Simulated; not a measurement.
# Calculations on AlNi

Part 1: Relaxation

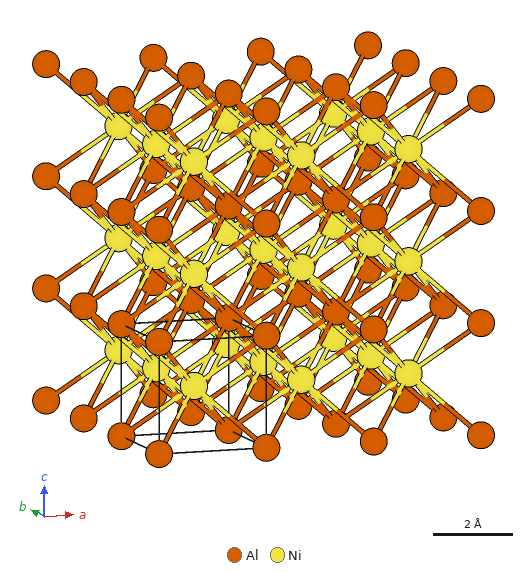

Solid AlNi (set up in Pm-3m), before the relaxation. The picture is a ball-and-stick view of the cell of the calculation, repeated 3 × 3 × 3 with one cell outlined, seen slightly off an axis.

Computed with DFT PBE, scalar-relativistic, plane waves, PAW.

Input file:
```yaml
crystal:
  lattice:
    - [2.881, 0.0, 0.0]
    - [0.0, 2.881, 0.0]
    - [0.0, 0.0, 2.881]
  atoms:
    - { symbol: Al, position: [0.0, 0.0, 0.0] }
    - { symbol: Ni, position: [0.5, 0.5, 0.5] }
basis:
  ecutwfc: 420
kpoints:
  mp_grid: { grid: [14, 14, 14] }
hamiltonian:
  xc: pbe
scf:
  occupations: { method: gaussian, width: 0.1 }
output:
  forces: true
  stress: true
  eigenvalues: true
relax:
  adjacent_minimum: "off"
  f_tol: 0.005
  max_steps: 80
  cell: { stress_tol: 0.05 }
```

Run as
```bash
dft run input.yaml --threads 2 --pin off --max-ram 5120MiB --backend cpu --events-out ev --progress --plain --runs-dir out
```

### What does the optimiser find from here?

After 2 accepted moves (3 points after the start) the energy has fallen by 1.9 meV per cell of the calculation. All forces vanish by symmetry, so only the cell relaxes. The pressure goes from 2.08 to 0.02 GPa. The SCF was repeated once at an unchanged geometry on a basis and grid sized afresh for the cell, which shifted the energy by 0.1 meV per cell of the calculation at most. The atoms keep their places relative to the cell (all moves are under 0.005 Å). The volume changes by +1.3 %, with a = b = c 2.881 → 2.893 Å (+0.4 %). Some distances before and after: Al1–Ni2 2.495 → 2.505 Å. The space group stays Pm-3m (No. 221). Cost: 3 s on 2 threads of Intel(R) Xeon(R) 6975P-C (Granite Rapids), with other jobs on the host, peak memory 0.41 GiB.

Limits of the set-up: an element that often carries a moment was run without spin polarisation.

Part 2: Relaxation

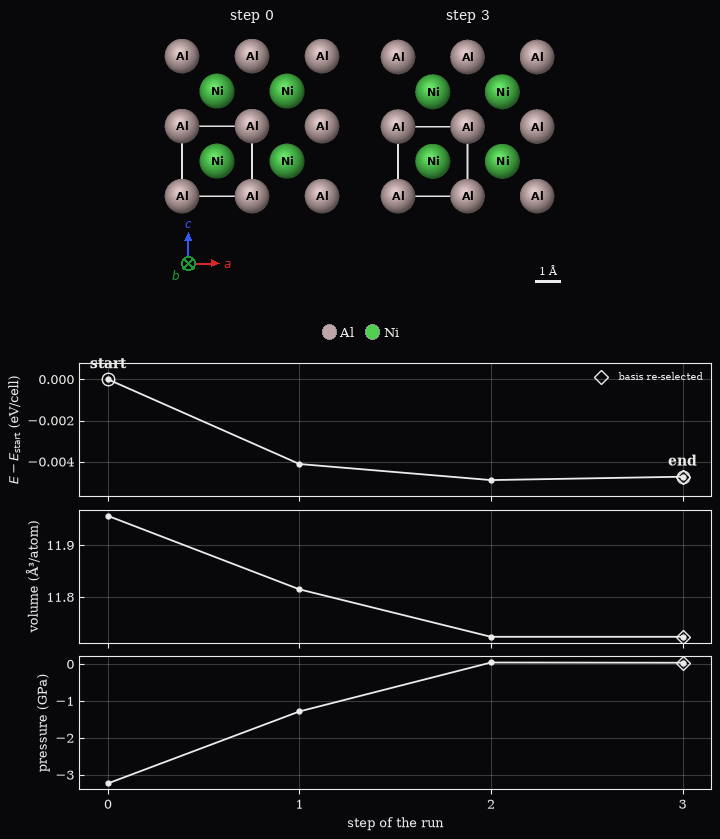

First and last geometry of a relaxation of crystalline AlNi (set up in Pm-3m), with the history of the run. The picture is a spheres-only view of the cell of the calculation, repeated 2 × 1 × 2 with one cell outlined, seen along the b axis.

Method: DFT PBEsol, scalar-relativistic, plane waves, PAW. (plane-wave cutoff 420 eV; k-point mesh 14 × 14 × 14; occupations gaussian; smearing width 0.1 eV; no spin polarisation; cell and atoms relaxed; force threshold 0.005 eV/Å; at most 80 steps)

> Read the history and describe the run.

It converged. No atom moves by more than 0.005 Å relative to the cell. The volume changes by −1.9 %, with a = b = c 2.881 → 2.862 Å (−0.7 %). Among the contacts that change: Al–Ni 2.495 → 2.479 Å. The space group stays Pm-3m (No. 221). The energy falls by 4.7 meV per cell of the calculation in 2 accepted moves (3 points after the start). All forces vanish by symmetry, so only the cell relaxes. Pressure: −3.23 GPa at the start and 0.04 GPa at the end. At 1 point the geometry stayed and the basis and grid were re-selected for the new cell (energy shift of 0.2 meV per cell of the calculation at most each time).

Limits of the set-up: an element that often carries a moment was run without spin polarisation.

Part 3: Scan

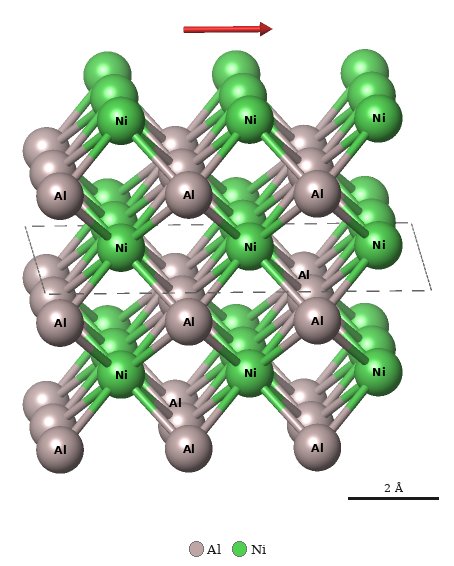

A crystal of AlNi (Pm-3m): the crystal above a cut along the (1 0 0) plane of the conventional cell (between a plane of Al below and one of Ni above, 1.45 Å apart) is slid rigidly by fractions of an in-plane lattice vector 2.89 Å long (a generalised stacking fault). One cut stands in each cell, which starts 8.7 Å high; nothing is relaxed, and the dashed outline marks the cut, the arrow on top the direction of slip. The picture shows the perfect crystal around the cut (dashed). The picture is a ball-and-stick view of the layers on both sides of the cut, seen from the side, nearly along the cut plane.

Theory: DFT PBE, scalar-relativistic, plane waves, PAW. (plane-wave cutoff 420 eV; k-point mesh 20 × 20 × 7; occupations gaussian; smearing width 0.15 eV; no spin polarisation). Energies (free energies at the smearing named) are counted from the relaxed crystal.

```
CELL_PARAMETERS angstrom
0.00000 -2.89308 0.00000
0.00000 0.00000 -2.89308
8.67925 0.00000 0.00000
ATOMIC_POSITIONS crystal
Al 0.00000 0.00000 0.00000
Al 0.00000 0.00000 0.33333
Al 0.00000 0.00000 0.66667
Ni 0.50000 0.50000 0.16667
Ni 0.50000 0.50000 0.50000
Ni 0.50000 0.50000 0.83333
```

### Predict the energy profile (the slip: 0.00, 0.10, 0.20, 0.30, 0.40, 0.50, 0.60, 0.70, 0.80, 0.90, 1.00).

| slip (fraction of the lattice vector) | γ (mJ/m²) |
| --- | --- |
| 0.00 | 0 |
| 0.10 | 264 |
| 0.20 | 1004 |
| 0.30 | 2027 |
| 0.40 | 2957 |
| 0.50 | 3338 |
| 0.60 | 2957 |
| 0.70 | 2027 |
| 0.80 | 1004 |
| 0.90 | 264 |
| 1.00 | 0 |

Points that are alike by symmetry were computed once.

The curve starts and ends at zero, since a full lattice vector restores the crystal. Its highest computed point is 3338 mJ/m² at slip 0.50, which the unstable stacking-fault energy of this rigid path equals or slightly exceeds. No local minimum shows among the points, so there is no metastable fault on this line. The path is symmetric about half-way. Relaxation across the fault would lower the values.

As a plot (hollow markers are points alike by symmetry):

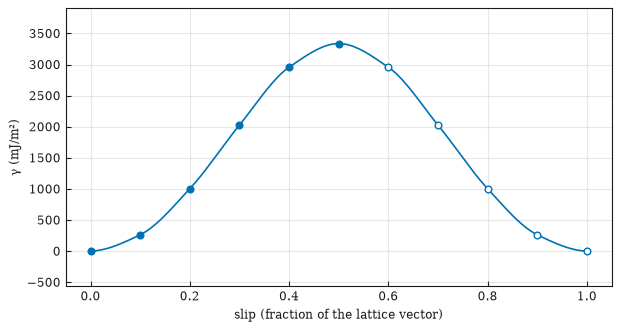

Limits of the set-up: an element that often carries a moment was run without spin polarisation.

Part 4: Scan

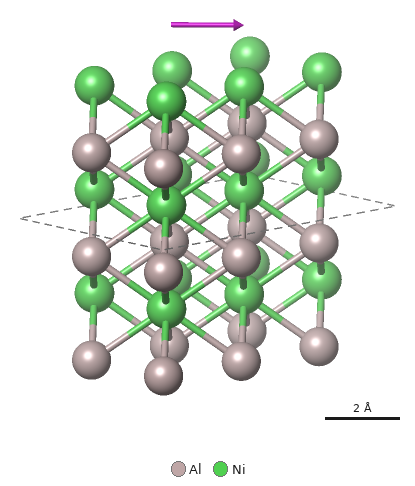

Solid AlNi (Pm-3m): the crystal above a cut along the (1 0 0) plane of the conventional cell (between a plane of Al below and one of Ni above, 1.45 Å apart) is slid rigidly by fractions of an in-plane lattice vector 4.09 Å long (a generalised stacking fault). One cut stands in each cell, which starts 8.7 Å high; nothing is relaxed, and the dashed outline marks the cut, the arrow on top the direction of slip. The picture shows the perfect crystal around the cut (dashed). A ball-and-stick model of the layers on both sides of the cut, seen from the side, nearly along the cut plane.

Theory: DFT PBE, scalar-relativistic, plane waves, PAW. Set-up: plane-wave cutoff 420 eV; k-point mesh 20 × 20 × 7; occupations gaussian; smearing width 0.15 eV; no spin polarisation. Energies (free energies at the smearing named) are counted from the relaxed crystal.

Input file:
```yaml
crystal:
  lattice:
    - [0.0, -2.8930835334, 0.0]
    - [0.0, 0.0, -2.8930835334]
    - [8.6792506003, 0.0, 0.0]
  atoms:
    - { symbol: Al, position: [0.0, 1.0, 0.0] }
    - { symbol: Al, position: [0.0, 1.0, 0.3333333333] }
    - { symbol: Al, position: [0.0, 1.0, 0.6666666667] }
    - { symbol: Ni, position: [0.5, 0.5, 0.1666666667] }
    - { symbol: Ni, position: [0.5, 0.5, 0.5] }
    - { symbol: Ni, position: [0.5, 0.5, 0.8333333333] }
basis:
  ecutwfc: 420
kpoints:
  mp_grid: { grid: [20, 20, 7] }
hamiltonian:
  xc: pbe
scf:
  occupations: { method: gaussian, width: 0.15 }
output:
  forces: true
  stress: true
  eigenvalues: true
```

Launched with:
```bash
dft run input.yaml --threads 2 --pin off --max-ram 5120MiB --backend cpu --events-out ev --progress --plain --runs-dir out
```

Question: What energies does the calculation give (the slip: 0.000, 0.083, 0.167, 0.250, 0.333, 0.417, 0.500, 0.583, 0.667, 0.750, 0.833, 0.917, 1.000)?

Answer:
| slip (fraction of the lattice vector) | γ (mJ/m²) |
| --- | --- |
| 0.000 | 0 |
| 0.083 | 399 |
| 0.167 | 1909 |
| 0.250 | 5244 |
| 0.333 | 10614 |
| 0.417 | 16390 |
| 0.500 | 19057 |
| 0.583 | 16390 |
| 0.667 | 10614 |
| 0.750 | 5244 |
| 0.833 | 1909 |
| 0.917 | 399 |
| 1.000 | 0 |

Points that are alike by symmetry were computed once.

The curve starts and ends at zero, since a full lattice vector restores the crystal. Its highest computed point is 19057 mJ/m² at slip 0.50, which the unstable stacking-fault energy of this rigid path equals or slightly exceeds. No local minimum shows among the points, so there is no metastable fault on this line. The path is symmetric about half-way. Relaxation across the fault would lower the values.

Limits of the set-up: an element that often carries a moment was run without spin polarisation.
